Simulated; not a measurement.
## ZrSe$_{2}$: single-point calculation

System: ZrSe$_{2}$ (slab, 6 atoms in the cell).
Method: DFT PBE+D3(BJ), scalar-relativistic, plane waves, PAW, PAW set soft_1, no spin polarisation.

The structure derives from an entry of the Crystallography Open Database.

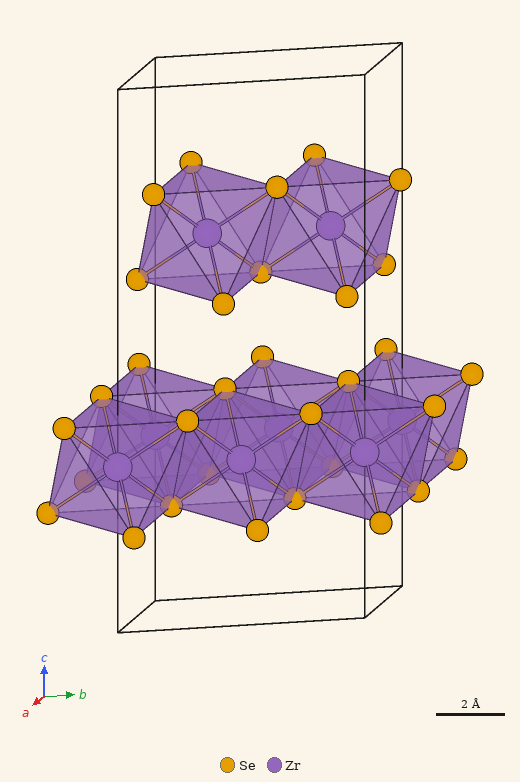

Figure 1. The input geometry (polyhedral view of the 1 × 2 repeat of the cell, with the vacuum cut short, seen slightly off an axis; polyhedra are completed across the faces of the cell). An atom can appear more than once, as a periodic image.

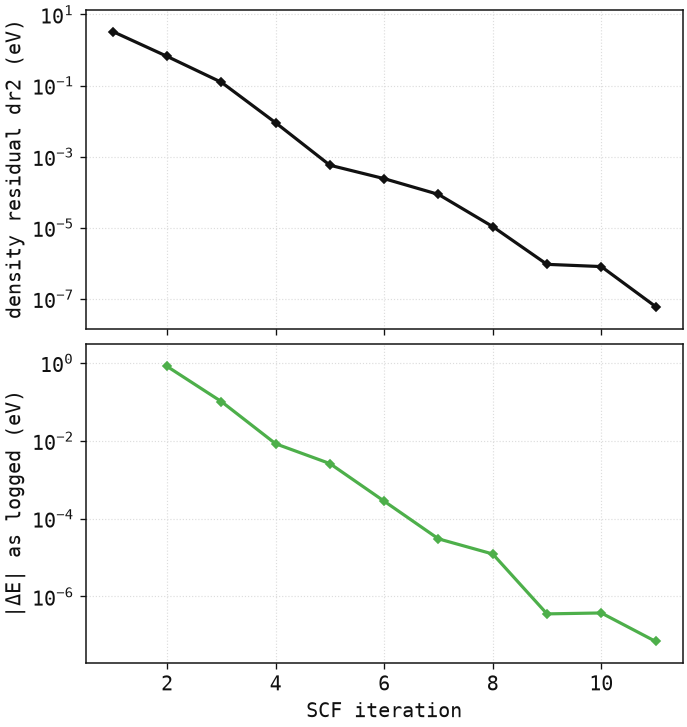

Figure 2. Convergence of the self-consistent field: density residual dr2 and size of the energy change against the SCF iteration. The residual falls at every step.

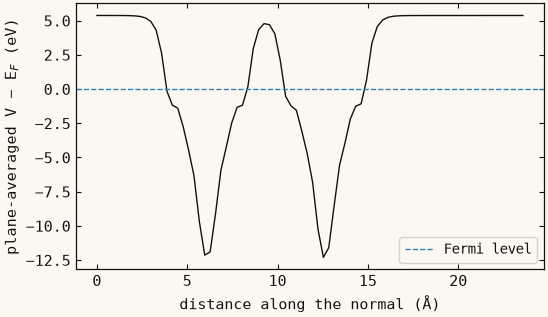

Figure 3. Plane average of the electrostatic potential energy of an electron across the cell, from the Fermi level. The vacuum level lies 5.37 eV above the Fermi level.

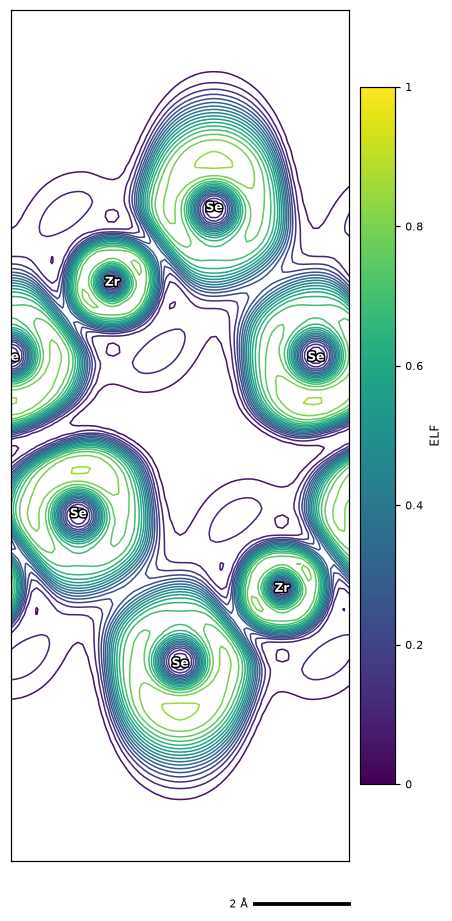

Figure 4. ELF on the (110) plane of the calculation cell, a cut from vacuum to vacuum. Atoms in the plane: Se and Zr. Zr–Se (2.69 Å): the ELF is about 0.45 at the midpoint. The strong features right at Zr lie inside the PAW spheres (semicore, d or f shells) and say nothing about bonding. The fields are those of the smooth PAW valence density.

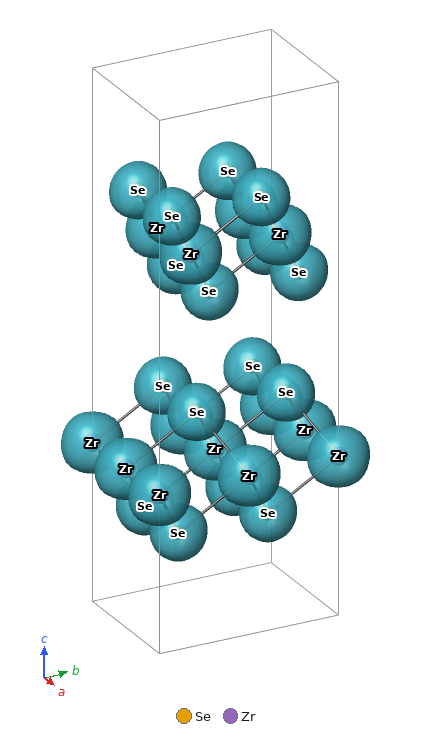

Figure 5. Isosurface of the valence pseudo-density at 0.8 e/Å³ (cyan), seen slightly off an axis. Sticks mark near contacts. At this value the density breaks into separate islands; it holds about 70 % of the electrons treated as valence (semicore included). It is pinched off along the Zr–Se (2.69 Å) contacts. On the grid the lowest density along these lines, outside the cores, is 0.38 e/Å³ (Zr–Se, 2.69 Å).

The input that produced these results follows, with the program's output.

The input
```yaml
crystal:
  lattice:
    - [3.7546299436, 0.0, 0.0]
    - [-1.8773149718, 3.251604913, 0.0]
    - [0.0, 0.0, 23.8752161931]
  atoms:
    - { symbol: Se, position: [0.6666666667, 0.3333333333, 0.1884799687] }
    - { symbol: Zr, position: [0.0, 0.0, 0.2552355547] }
    - { symbol: Se, position: [0.3333333333, 0.6666666667, 0.3219911407] }
    - { symbol: Se, position: [1.1111111111, -0.1111111111, 0.4614663175] }
    - { symbol: Zr, position: [0.4444444444, -0.4444444444, 0.5282219035] }
    - { symbol: Se, position: [0.7777777778, 0.2222222222, 0.5949774896] }
basis:
  ecutwfc: 420
kpoints:
  mp_grid: { grid: [9, 9, 1] }
hamiltonian:
  xc: pbe
  pseudopotentials: { kind: paw, paw: { folder: soft_1 } }
  dispersion: d3bj
scf:
  occupations: { method: gaussian, width: 0.05 }
output:
  forces: true
  eigenvalues: true
  write_density: true
  write_potential: true
  elf: true
  volumetric_format: npy
efield:
  axis: 3
  dipole_correction: true
  ramp_width: 0.04
```

Launched with:
```bash
dft run input.yaml --threads 2 --pin off --max-ram 6144MiB --backend cpu --events-out ev --progress --plain --runs-dir out
```

Log
```
Engine: dft, x86_64-unknown-linux-gnu
Pseudopotentials: kind: paw
Pseudopotential: Se, paw, valence charge 16, recommended cutoff 420 eV (normal), [file]
Pseudopotential: Zr, paw, valence charge 12, recommended cutoff 420 eV (normal), [file]
Functional definition: PBE
  parameter kappa = 0.804
  parameter beta = 0.06672455060314922
  exchange = pbe_x(kappa = kappa, mu = beta*pi^2/3)
  correlation = pbe_c(beta = beta)
Crystal: 6 atoms, lattice volume = 291.482 Å³
Basis set: ecut = 420 eV, 5719 PW (Γ), exchange–correlation on 54×54×320 points (8 copies of the dense FFT grid, shifted against one another)
Bands: 53, of which v1, the nominal top of the filled ones, is band 44 counted from 1 (43 counted from 0)
Symmetry: 2 space group operations
k-points: 25 of 81 (time reversal used)
Non-local potential: Se, projectors of the file, l = 0: 2, l = 1: 2, l = 2: 3, l = 3: 1
Non-local potential: Zr, projectors of the file, l = 0: 3, l = 1: 2, l = 2: 2, l = 3: 1
PAW form: soft (Blöchl's): semilocal exchange-correlation on the pseudo side does not see the compensation charge
PAW one-centre angular grid: Se, 590 points (default); XC on 64 Gauss nodes
PAW one-centre angular grid: Zr, 590 points (default); XC on 64 Gauss nodes
Initial density: superposition of atomic densities (neutral atoms: chi_scale 0, normalization atom)
Initial wavefunctions: pseudopotential atomic-orbital guess
Functional: x = pbe(κ = 0.804, μ = 0.2195149727645171), c = pbe(β = 0.06672455060314922)
SCF iter   1: F=—  HF=-30255.006073 eV  |F-HF|=—  |Δ(HF+E_count)|=         —  Δρ=2.73e-2  dr2=3.31e0  ethr=3.10e-3  p=-0.000 e·Å  D=-2.41e-6 V/Å  ΔV_dip=0.00 eV  dr2_dipole=6.51e-10  V_vac-E_F(+/−)=6.59/6.59 eV  ⟨swp⟩=7.4  Hψ=4985  notcnv=0  defer=1
efield: sawtooth ramp at fractional position 0.8717 (placed from the atoms, in the widest stretch of the axis that holds none; the zero of the levels goes with the place), width 0.0400; the density the first Hamiltonian is built on has a dipole p = -0.000 e·Å; the dipole correction subtracts the counter field D = -2.41e-6 V/Å, which shifts the + side's vacuum level by +0.00 eV against the − side's; the planar-averaged density in the ramp window peaks in size at 4.2e-6 e/Å³
preconditioner: auto → Resta (q_TF=auto, 2.235 Å⁻¹)  ε∞=3.3  [insulator: Δε(μ)=0.846 eV  Ē_g=8.176 eV  σ=0.050 eV  W_gap=1.00  n_scr=70 (ndim 8)  ℏωp=12.3 eV  f_vac=0.463  D(μ)=0.00/eV (n_scr^D=0)  ε∞_Penn≈3.3  vacuum switching on, ρ_ref=4.8e-3 e/Å³]
SCF iter   2: F=—  HF=-30254.198572 eV  |F-HF|=—  |Δ(HF+E_count)|=   8.08e-1  Δρ=1.21e-2  dr2=6.62e-1  ethr=3.10e-3  p=0.000 e·Å  D=6.79e-6 V/Å  ΔV_dip=-0.00 eV  dr2_dipole=4.51e-9  V_vac-E_F(+/−)=6.22/6.22 eV  ⟨swp⟩=3.0  Hψ=2130  notcnv=0  defer=71
SCF iter   3: F=—  HF=-30254.098033 eV  |F-HF|=—  |Δ(HF+E_count)|=   1.01e-1  Δρ=6.18e-3  dr2=1.24e-1  ethr=7.52e-4  p=-0.000 e·Å  D=-6.55e-6 V/Å  ΔV_dip=0.00 eV  dr2_dipole=1.10e-8  V_vac-E_F(+/−)=5.72/5.72 eV  ⟨swp⟩=2.1  Hψ=1779  notcnv=0  defer=71
SCF iter   4: F=—  HF=-30254.089700 eV  |F-HF|=—  |Δ(HF+E_count)|=   8.33e-3  Δρ=1.69e-3  dr2=9.01e-3  ethr=1.41e-4  p=0.000 e·Å  D=1.63e-5 V/Å  ΔV_dip=-0.00 eV  dr2_dipole=2.12e-8  V_vac-E_F(+/−)=5.52/5.52 eV  ⟨swp⟩=2.3  Hψ=1822  notcnv=0  defer=71
SCF iter   5: F=—  HF=-30254.092284 eV  |F-HF|=—  |Δ(HF+E_count)|=   2.58e-3  Δρ=3.62e-4  dr2=5.75e-4  ethr=1.02e-5  p=-0.000 e·Å  D=-4.53e-5 V/Å  ΔV_dip=0.00 eV  dr2_dipole=2.37e-7  V_vac-E_F(+/−)=5.41/5.41 eV  ⟨swp⟩=2.0  Hψ=1602  notcnv=0  defer=71
SCF iter   6: F=—  HF=-30254.092564 eV  |F-HF|=—  |Δ(HF+E_count)|=   2.79e-4  Δρ=1.48e-4  dr2=2.41e-4  ethr=6.54e-7  p=0.000 e·Å  D=1.84e-4 V/Å  ΔV_dip=-0.00 eV  dr2_dipole=4.18e-6  V_vac-E_F(+/−)=5.38/5.39 eV  ⟨swp⟩=2.2  Hψ=2368  notcnv=0  defer=71
SCF iter   7: F=—  HF=-30254.092534 eV  |F-HF|=—  |Δ(HF+E_count)|=   3.01e-5  Δρ=8.32e-5  dr2=8.70e-5  ethr=2.74e-7  p=-0.000 e·Å  D=-1.64e-4 V/Å  ΔV_dip=0.00 eV  dr2_dipole=3.18e-6  V_vac-E_F(+/−)=5.38/5.38 eV  ⟨swp⟩=2.0  Hψ=2009  notcnv=0  defer=71
SCF iter   8: F=—  HF=-30254.092546 eV  |F-HF|=—  |Δ(HF+E_count)|=   1.23e-5  Δρ=3.59e-5  dr2=1.08e-5  ethr=9.88e-8  p=0.000 e·Å  D=4.95e-5 V/Å  ΔV_dip=-0.00 eV  dr2_dipole=3.24e-7  V_vac-E_F(+/−)=5.38/5.38 eV  ⟨swp⟩=2.0  Hψ=1492  notcnv=0  defer=71
SCF iter   9: F=—  HF=-30254.092546 eV  |F-HF|=—  |Δ(HF+E_count)|=   3.56e-7  Δρ=1.44e-5  dr2=9.38e-7  ethr=1.23e-8  p=-0.000 e·Å  D=-2.10e-5 V/Å  ΔV_dip=0.00 eV  dr2_dipole=4.40e-8  V_vac-E_F(+/−)=5.38/5.38 eV  ⟨swp⟩=3.0  Hψ=2677  notcnv=0  defer=71
SCF iter  10: F=—  HF=-30254.092547 eV  |F-HF|=—  |Δ(HF+E_count)|=   3.76e-7  Δρ=5.96e-6  dr2=8.12e-7  ethr=1.07e-9  p=0.000 e·Å  D=5.54e-5 V/Å  ΔV_dip=-0.00 eV  dr2_dipole=3.73e-7  V_vac-E_F(+/−)=5.37/5.38 eV  ⟨swp⟩=2.0  Hψ=1598  notcnv=0  defer=71
SCF iter  11: F=-30254.092546 eV  HF=-30254.092547 eV  |F-HF|=6.22e-8  |Δ(HF+E_count)|=   7.00e-8  Δρ=2.32e-6  dr2=6.11e-8  ethr=1.14e-10  p=-0.000 e·Å  D=-1.45e-5 V/Å  ΔV_dip=0.00 eV  dr2_dipole=2.01e-8  V_vac-E_F(+/−)=5.38/5.37 eV  ⟨swp⟩=16.9  Hψ=10551  notcnv=0
SCF 1 converged in 11 iterations: F = -30254.092546 eV  dr2 = 6.11e-8
  greatest PAW one-centre occupation: 1.000 electrons in one spin orbital (limit 2), on the Se atom at site 2 (counted from 0), in its partial waves of l = 2
SCF converged after 11 iterations
Free energy (F): -30254.092546 eV
Harris-Foulkes:  -30254.092547 eV  (|F-HF|=6.22e-8)
Internal energy: -30254.092546 eV  (E = F + TS)
E sigma→0 (E₀):  -30254.092546 eV
Entropy (-TS):   -0.000001 eV (-0.000 meV/atom)
Fermi energy:    2.029318 eV
Dipole field:    D = 0.000144 V/Å  (p = 0.000231 e·Å, saw-weighted, corrected)
Work function:   Φ+ = 5.3734 eV   Φ− = 5.3768 eV
Levels:          The Fermi level and band energies are counted from a zero that moves with the ramp; work functions are not
--- Per-component energies (eV) ---
  E_band       = -2394.609397
  E_kinetic    = 1074.729871
  E_local      = -66366.973155  (includes V_loc(G=0)·N_el)
  E_nonlocal   = -1272.343225
  E_hartree    = 32919.375098
  E_xc         = -651.842115
  E_vxc        = -729.540860  (∫ρ·V_xc dr)
  E_paw        = -14446.606365  (= ΣΔE_a)
  E_vpaw       = -939.237184  (= ΣTr[D̂ρ^β])
  E_aug_tail   = -0.001561  (compensation charges beyond the density's cutoff)
  E_efield     = 0.000000  (sawtooth field / dipole correction)
  E_vefield    = 0.000000  (∫n·V_field dr)
  E_ewald      = 18491.486904
  E_disp       = -1.917998  (pairwise vdW)
  E_smearing   = -0.000001  (= −TS)
  E_closure    = -0.000000  (closes the sum)
  Σ components = -30254.092546   (vs F -30254.092546, Δ=0.00e0)
--- Forces (eV/Å), atoms counted from 1 ---
  atom   1  Se     0.00498221    -0.00287648     0.00696715
  atom   2  Zr    -0.00166074     0.00095883     0.04149497
  atom   3  Se     0.01960690    -0.01132005     0.01776421
  atom   4  Se    -0.01960754     0.01132042    -0.01788741
  atom   5  Zr     0.00165901    -0.00095783    -0.04133101
  atom   6  Se    -0.00498003     0.00287522    -0.00709203
  max |Σ_I F_I| component: 8.41e-5 eV/Å
--- Band table (eV; the first three rows and the last of 25) ---
  k-point 0: bands = ["-47.5641", "-47.5640", "-45.0182", "-45.0181", "-45.0172", "-45.0170", "-45.0125", "-45.0123", "-45.0100", "-45.0100", "-45.0083", "-45.0082", "-44.9894", "-44.9892", "-44.9890", "-44.9888", "-44.9827", "-44.9824", "-44.9824", "-44.9821", "-44.9820", "-44.9817", "-25.6099", "-25.6097", "-25.4948", "-25.4946", "-25.4935", "-25.4933", "-11.2310", "-11.1310", "-10.3569", "-10.2266", "-2.5567", "-2.0908", "-0.6463", "-0.6373", "-0.6336", "-0.6266", "0.2341", "1.1019", "1.8321", "1.8573", "1.8740", "1.8972", "2.9732", "2.9762", "2.9767", "2.9815", "3.4194", "3.6572", "6.2829", "6.3044", "6.3771"]
  k-point 1: bands = ["-47.5628", "-47.5626", "-45.0181", "-45.0180", "-45.0171", "-45.0169", "-45.0124", "-45.0123", "-45.0100", "-45.0099", "-45.0083", "-45.0082", "-44.9893", "-44.9891", "-44.9890", "-44.9887", "-44.9827", "-44.9824", "-44.9824", "-44.9821", "-44.9820", "-44.9816", "-25.6042", "-25.6040", "-25.5177", "-25.5175", "-25.4995", "-25.4994", "-11.1206", "-11.0208", "-10.3459", "-10.2230", "-2.4013", "-1.9447", "-1.0587", "-0.9139", "-0.5867", "-0.5708", "0.6268", "0.8931", "0.9636", "1.3058", "1.4425", "1.4857", "3.0123", "3.0302", "3.4119", "3.4286", "3.6732", "3.9802", "5.6506", "5.8220", "6.2315"]
  k-point 2: bands = ["-47.5594", "-47.5592", "-45.0178", "-45.0178", "-45.0170", "-45.0168", "-45.0123", "-45.0122", "-45.0098", "-45.0097", "-45.0082", "-45.0082", "-44.9893", "-44.9889", "-44.9887", "-44.9883", "-44.9827", "-44.9824", "-44.9823", "-44.9819", "-44.9819", "-44.9815", "-25.5910", "-25.5908", "-25.5764", "-25.5762", "-25.5125", "-25.5123", "-10.8316", "-10.7331", "-10.3118", "-10.2088", "-2.0278", "-1.6709", "-1.4837", "-1.2594", "-0.4960", "-0.4795", "-0.4684", "-0.4109", "0.8679", "0.9676", "0.9865", "1.2734", "2.7091", "2.7814", "3.9793", "4.0032", "4.0925", "4.3935", "5.3461", "5.7503", "6.2006"]
  k-point 24: bands = ["-47.5530", "-47.5529", "-45.0181", "-45.0180", "-45.0161", "-45.0159", "-45.0121", "-45.0120", "-45.0099", "-45.0099", "-45.0077", "-45.0077", "-44.9889", "-44.9886", "-44.9881", "-44.9878", "-44.9825", "-44.9823", "-44.9822", "-44.9819", "-44.9816", "-44.9812", "-25.6892", "-25.6890", "-25.5619", "-25.5617", "-25.5357", "-25.5356", "-10.3836", "-10.3410", "-10.0316", "-9.9886", "-2.6839", "-2.5930", "-1.5699", "-1.3501", "-0.7990", "-0.6829", "-0.6248", "-0.5714", "0.0416", "0.5380", "0.7524", "0.8475", "2.1669", "2.4188", "4.4998", "4.5063", "4.8388", "4.8986", "6.5044", "6.6978", "6.7694"]
```

Key numbers

```csv
quantity,value
outcome,converged
electrons treated,88
free energy,−30254.0925 eV
"vacuum level above the Fermi level, top face",5.37 eV
"vacuum level above the Fermi level, bottom face",5.38 eV
Fermi energy,2.029 eV
gap on the k-point mesh,0.27 eV
work function (upper face),5.37 eV
largest force (length of the vector),0.042 eV/Å
hardware,"2 threads of AMD EPYC (Zen 5), 32 GiB of memory available, shared host"
wall time,9.6 s (CPU time 19 s)
peak memory,0.72 GiB
```
